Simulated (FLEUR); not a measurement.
System: rocksalt TaN, space group Fm-3m, 2 atoms in the primitive cell. The cell is scaled at fixed shape and fractional positions; at the middle volume, cubic a = 4.423 Å. Method: SCAN, all-electron, no spin polarisation, no spin-orbit coupling, 10×10×10 k mesh, Fermi-Dirac smearing of 0.05 eV (FLEUR).

It is a metal. At 10.81 Å³/atom some levels near the Fermi level are X single above at +2.21 eV, L double above at +1.86 eV and Γ double above at +0.15 eV (named by k point, degeneracy and side).

How does each level move against the Fermi level from 10.16 Å³/atom to 11.46 Å³/atom?

Answer. X single above goes from +2.41 to +2.03 eV, L double above goes from +2.07 to +1.69 eV and Γ double above stays near +0.15 eV.

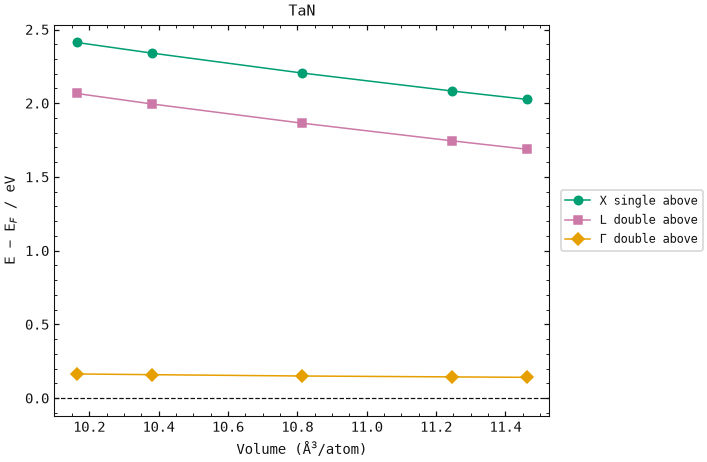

Levels at named k points against volume, from the Fermi level of each run. Each is named by its point, its degeneracy (spin aside) and its side of the Fermi level at the middle volume, where it is the nearest level on that side.

```csv
volume,X single above (eV),L double above (eV),Γ double above (eV)
10.16 Å³/atom,2.41,2.07,0.16
10.38 Å³/atom,2.34,2.00,0.16
10.81 Å³/atom,2.21,1.86,0.15
11.25 Å³/atom,2.08,1.75,0.14
11.46 Å³/atom,2.03,1.69,0.14
```

The meta-GGA is that of a development version, with a GGA for the radial functions and cores and without core tails. Spin-orbit coupling is left out, which matters for Ta. The usual form of TaN is the ε phase (P-62m). The Fermi level is that of this mesh and smearing.

Cost: 5 timed runs behind this (SCAN equation of state; inputs of 2 atoms) took 45 to 61 s of wall time each (median 57 s), on one thread of Arm Neoverse V1. Launch command: `inpgen -f crystal.txt -profile fastHighL; fleur_MPI`. The hosts were shared with other jobs.
